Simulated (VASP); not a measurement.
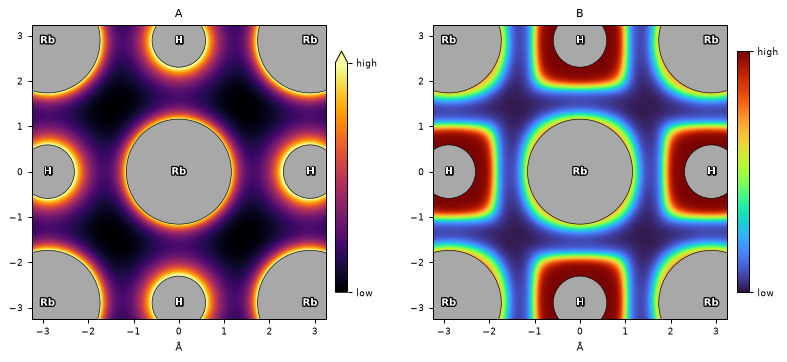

RbH: 2 fields on the (001) plane of the conventional cell, with unlabelled colour scales. Grey discs cover the atomic cores.

Space group Fm-3m.

Computed with Kohn-Sham DFT of a periodic cell, LDA, VASP PAW LDA potentials, recommended (VASP 6.6.1).

```
Rb H
1.0
     5.79064    0.00000    0.00000
     0.00000    5.79064    0.00000
     0.00000    0.00000    5.79064
Rb H
4 4
Cartesian
  0.0000 0.0000 0.0000
  2.8953 2.8953 0.0000
  2.8953 0.0000 2.8953
  0.0000 2.8953 2.8953
  2.8953 0.0000 0.0000
  0.0000 2.8953 0.0000
  0.0000 0.0000 2.8953
  2.8953 2.8953 2.8953
```

**The panels show electron localisation function and valence pseudo-density in some order. Assign them.**

Panel A: valence pseudo-density. Panel B: electron localisation function. From the grid: Rb–H (2.90 Å): ρ at the midpoint is about 0.11 e/Å³; the ELF climbs to about 1 towards the hydrogen; a hydride-like H with a filled shell, bound largely ionically.

Run time: the LDA single point behind this (2 atoms in its input) took 24 s (wall time) on one MPI rank of Intel Xeon Platinum 8375C (Ice Lake). The command was `mpirun -np 1 vasp_std > vasp.out`. The host was shared, so the time is rough.
